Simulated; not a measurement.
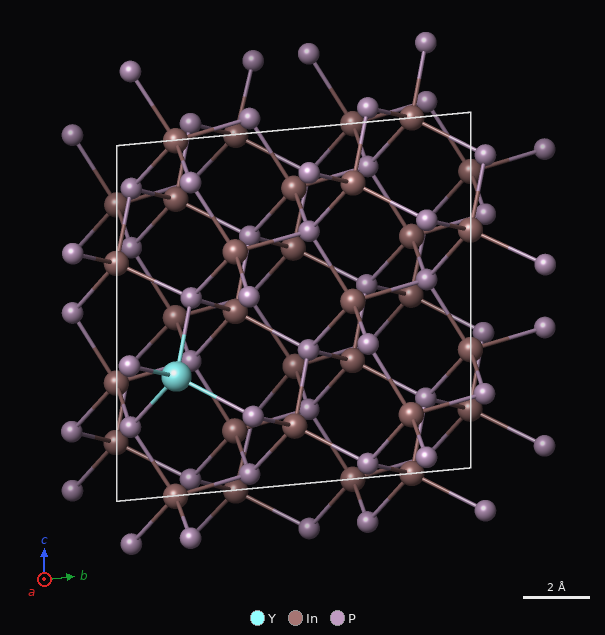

An orthographic ball-and-stick view of the structure, along the a axis. One simulation cell is outlined, and atoms on its boundary appear in each equivalent place. A few atoms beyond the faces are included.

The lattice constants are a = 10.88 Å, b = 10.88 Å, c = 10.88 Å, α = 84.04°, β = 84.04°, γ = 84.04°.

Bonding distances used: In–P up to 3.24 Å, P–Y up to 3.39 Å (cut-off distances).

The composition is YIn23P24.

Q: Identify the Bravais lattice.

A: Rhombohedral (trigonal R) lattice; the crystal system is trigonal.

Q: What is the coordination of Y?

A: Four P in a tetrahedral arrangement at about 2.7 Å.

Q: What is In bonded to?

A: Each In has four P in a tetrahedral arrangement at about 2.6 Å.

Q: Describe the connectivity.

A: The bonds build a three-dimensional framework.

The model was built from a structure listed in the Materials Project, repeated into a supercell with a point defect put in. The atoms were relaxed in a fixed cell with the program, DFT PBE, scalar-relativistic, plane waves, PAW.

Timing: a run of the PBE relaxation behind this (48 atoms in its input) took 3.7 min of wall time on 4 threads of Arm Neoverse V1, with a peak memory of 3.2 GiB. The host was shared, so the time is rough. The program was a development build.
